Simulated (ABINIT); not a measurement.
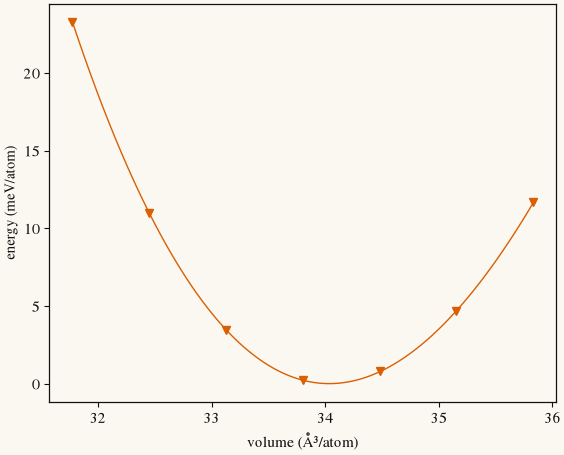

The picture above shows the energy against volume.

How it was computed, with ABINIT 10.8.3: plane-wave DFT, no spin polarisation; energies at scaled volumes of the given cell, shape and fractions fixed, counted from the fit's minimum, third-order Birch-Murnaghan fit. Level: LDA-Teter.

**For which of these solids was it computed?**
A. SiC, F-43m (No. 216)
B. Sn, Fd-3m (No. 227)
C. Al, Fm-3m (No. 225)

B, Sn: energy from 0.21 meV/atom to 23.29 meV/atom, V0 34.04 Å³/atom, B0 43.5 GPa. The others give: SiC, energy from 0.00 meV/atom to 42.80 meV/atom, V0 10.14 Å³/atom, B0 229 GPa; Al, energy from 0.17 meV/atom to 42.69 meV/atom, V0 15.84 Å³/atom, B0 85.2 GPa.

For Al, limits of the calculation: pressures at fixed basis lie under the slope of the energies.

For SiC, limits of the calculation: pressures at fixed basis lie under the slope of the energies.

For Sn, limits of the calculation: pressures at fixed basis lie under the slope of the energies; the cutoff is too low for a sound stress, which is left out.

Timing: 3 timed runs behind this (LDA-Teter equation of state) took 17 to 88 s of wall time each, on one thread of Arm Neoverse V1. Launch command: `abinit run.abi > log 2>&1`. The hosts were shared, so the times are rough.
